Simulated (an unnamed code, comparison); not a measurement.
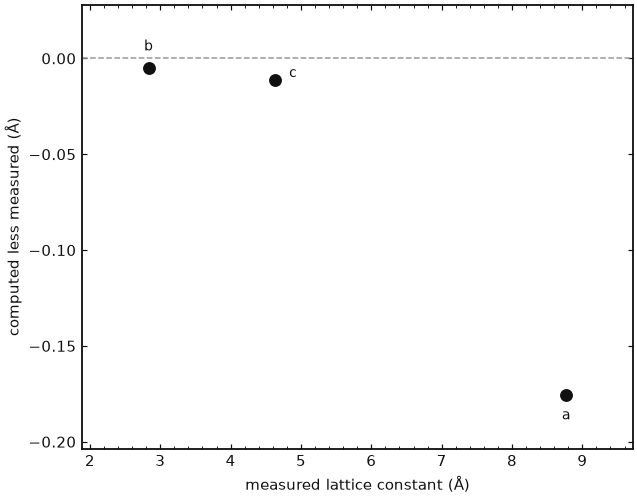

The figure shows the comparison of calculated and measured values of the lattice constant for CuSiO₃ (orthorhombic, CuGeO3 type), space group Pmma (No. 51). The deviations are plotted against the measured values.

Computed with the unnamed code: density functional and related methods for the ideal system with static nuclei, beside a published experiment.

```
    setting          value
     method  r2SCAN+D3(BJ)
wave cutoff         500 eV
     k mesh          4x8x4
```

The measurement: X-ray diffraction; powder.

How well does the calculation follow the measurement?

Answer. The mean deviation, computed less measured, is −0.064 Å and the mean absolute deviation 0.064 Å; every computed value is too low.

Which value is missed most?

Answer. The largest miss is that of a: 8.598 computed against 8.774 Å measured.

Keep in mind: measured value quoted from an earlier experiment; about the measurement of a: multi-phase powder sample; same axis in the same Pmma setting; static cell beside the measured powder cell; about the measurement of b: multi-phase powder sample; same axis in the same Pmma setting, the repeat along the chains; about the measurement of c: multi-phase powder sample; same axis in the same Pmma setting; static cell beside the measured powder cell.

Notes kept with the whole set of runs made for this paper; some concern runs or levels that aren't shown here:
- Runs in an order other than the parallel one start from the cell relaxed with parallel moments.
- Several PBE+D3(BJ) runs start on purpose from the saved state of the run before and warn of a different spin seed; their moments stay within 0.005 μB of the ground state's.
- Several PBE+U+D3(BJ) runs start on purpose from the saved state of the run before and warn of a different spin seed; their moments stay within 0.005 μB of the ground state's.
- Several r2SCAN+D3(BJ) runs start on purpose from the saved state of the run before and warn of a different spin seed; their moments stay within 0.005 μB of the ground state's.
- Under +U the open shells can settle in a state that is not the lowest; the run searched for lower states on a coarse mesh only.
- the start cell is a database cell that was itself relaxed by computation, not a measured one; it is no yardstick for the cells computed here.

Wall times with 10 atoms in the input, where recorded: PBE+U+D3(BJ) cell relaxation, 4.3 s on 8 threads of Intel Xeon Platinum 8488C (Sapphire Rapids); PBE+D3(BJ) cell relaxation, 23 s on 4 threads of Intel Xeon Platinum 8488C (Sapphire Rapids); r2SCAN+D3(BJ) cell relaxation, 56 s on 4 threads of Intel Xeon at 2.7 GHz. Launch command of the longest: `dft run input.yaml --threads 4 --pin off --max-ram 10240MiB --backend cpu --events-out ev --progress --plain --runs-dir out`. Each time covers all that its run computed. The hosts were shared, so the times are rough. The unnamed code was a development build.
